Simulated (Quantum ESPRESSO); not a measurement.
**Bi₂Te₂Se: 7 runs along one coordinate**

System: Bi₂Te₂Se (R-3m, 5 atoms in the cell).
Method: Kohn-Sham DFT of a periodic cell, PBEsol, PseudoDojo 0.4.1 SR PBEsol standard, no spin polarisation (Quantum ESPRESSO 7.5).

The 7 runs differ only in the geometry, by an even scaling of the cell at fixed fractional positions. The structure derives from a Materials Project entry.

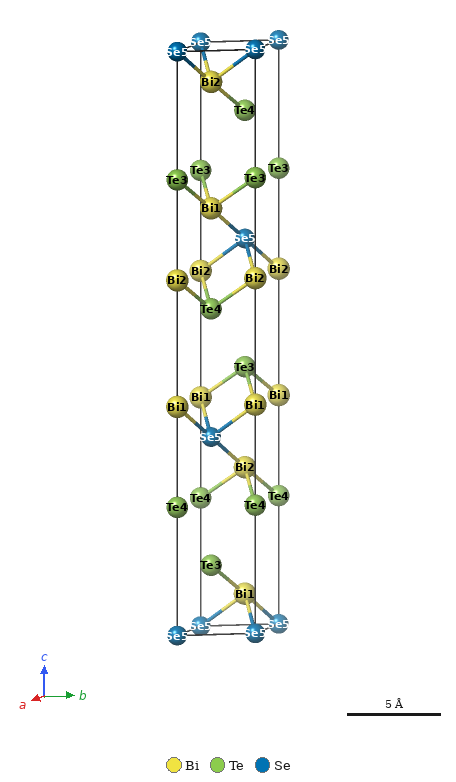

Figure 1. The structure of run 4 (ball-and-stick view of the cell 3 times as large as that of the calculation, set on its symmetry axes, seen slightly off an axis; atoms are numbered from 1 in the order of the input). An atom can appear more than once, as a periodic image.

## Input of run 4
```
&CONTROL
  calculation = 'scf'
  prefix = 'pwscf'
  outdir = './tmp'
  pseudo_dir = './pseudo'
  tstress = .true.
  disk_io = 'nowf'
/
&SYSTEM
  ibrav = 0
  nat = 5
  ntyp = 3
  ecutwfc = 86
  nbnd = 51
  occupations = 'smearing'
  smearing = 'fd'
  degauss = 0.00367493
/
&ELECTRONS
  conv_thr = 1d-09
  electron_maxstep = 120
  mixing_beta = 0.5
/
ATOMIC_SPECIES
Bi   208.9804 Bi.upf
Te   127.6000 Te.upf
Se    78.9710 Se.upf
CELL_PARAMETERS angstrom
   2.1609687617    1.2476358963   10.5855712543
  -2.1609687617    1.2476358963   10.5855712543
   0.0000000000   -2.4952717926   10.5855712543
ATOMIC_POSITIONS crystal
Bi     0.3917212400    0.3917212400    0.3917212400
Bi     0.6082787600    0.6082787600    0.6082787600
Te     0.7804048700    0.7804048700    0.7804048700
Te     0.2195951300    0.2195951300    0.2195951300
Se     0.0000000000    0.0000000000    0.0000000000
K_POINTS automatic
4 4 4 0 0 0
```

Command:
```bash
OMP_NUM_THREADS=1 mpirun -n 2 pw.x -nk 2 -in pw.in > pw.out
```

Run 6 differs from it as follows:
```diff
-   2.1609687617    1.2476358963   10.5855712543
-  -2.1609687617    1.2476358963   10.5855712543
-   0.0000000000   -2.4952717926   10.5855712543
+   2.1894058223    1.2640540409   10.7248710611
+  -2.1894058223    1.2640540409   10.7248710611
+   0.0000000000   -2.5281080818   10.7248710611
```

## Results, with one run withheld

| run | volume per atom (Å³) | free energy per atom, from the lowest run given (meV) | pressure (GPa) | gap on the mesh (eV) |
| --- | --- | --- | --- | --- |
| 1 | 32.193 | 5.63 | 1.86 | 0.36 |
| 2 | 32.878 | 0.33 | 0.63 | 0.38 |
| 3 | 33.563 | 0.00 | −0.47 | 0.39 |
| 4 | 34.248 | 4.11 | −1.45 | 0.40 |
| 5 | 34.933 | 12.18 | −2.32 | 0.41 |
| 6 | 35.618 | ? | ? | ? |
| 7 | 36.303 | 38.54 | −3.80 | 0.43 |

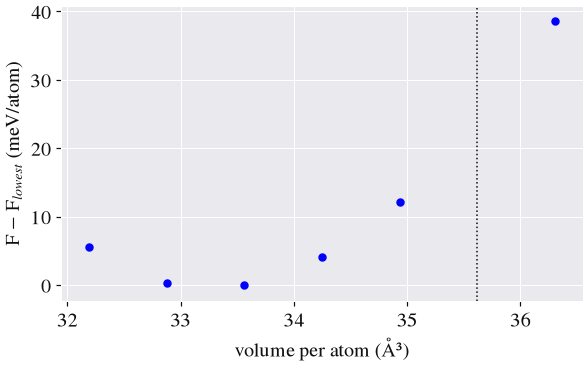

Figure 2. Free energy per atom of the runs given; the dotted line marks run 6.

What should run 6 give?

A cubic polynomial in V^(−2/3) (the Birch–Murnaghan form), fitted to the 6 runs given, misses them by under 0.01 meV per atom. With x = V^(−2/3) − 0.09533 Å⁻², it reads F = 1.9705 − 3550.7 x + 1.307e+06 x² + 3.6856e+06 x³ (meV per atom). At run 6 it gives 23.78 meV per atom, and the run itself gives 23.78. The slope of the fit gives a pressure −dF/dV of −3.10 GPa there, and the run prints −3.10 GPa. The fit has its minimum at 33.265 Å³ per atom, where V d²F/dV² gives 52.9 GPa. Cell shape and fractional positions are held, so this is the stiffness under even scaling; the relaxed bulk modulus wasn't computed and can be far lower in a crystal of layers, chains or molecules like this one. The gap on the mesh goes, without turning, from 0.36 eV in run 1 to 0.43 eV in run 7; run 6 has 0.42 eV. These are gaps of this functional on this mesh, which can miss the band edges; they aren't the measured gap.

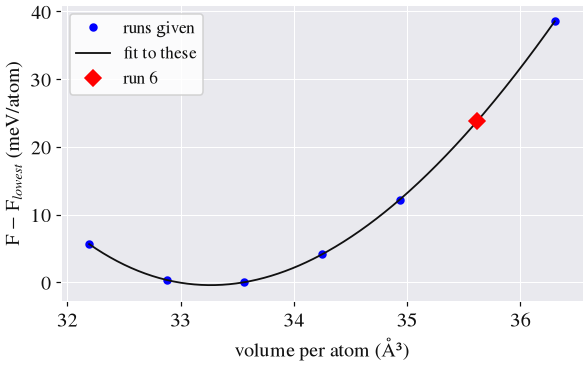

Figure 3. The fit and the withheld run.

## Some lines of the output (run 6)
```
[...]
     total energy              =    -988.69439750 Ry
     total energy              =    -988.69206147 Ry
     total energy              =    -988.72074562 Ry
     total energy              =    -988.74287017 Ry
     total energy              =    -988.74310408 Ry
     total energy              =    -988.74311079 Ry
     total energy              =    -988.74311190 Ry
     total energy              =    -988.74311201 Ry
     total energy              =    -988.74311202 Ry
     the Fermi energy is     7.7035 ev
!    total energy              =    -988.74311202 Ry
     The total energy is F=E-TS. E is the sum of the following terms:
     Computing stress (Cartesian axis) and pressure
          total   stress  (Ry/bohr**3)                   (kbar)     P=      -31.04
```

Notes: Spin–orbit coupling is left out, which matters for Bi.

Run times: 7 timed runs behind this (PBEsol single point; inputs of 5 atoms) took 4.9 to 7.4 min of wall time each (median 6.8 min), on 2 MPI ranks of Intel Xeon 6975P-C (Granite Rapids). The hosts were shared with other jobs, which can slow a run.
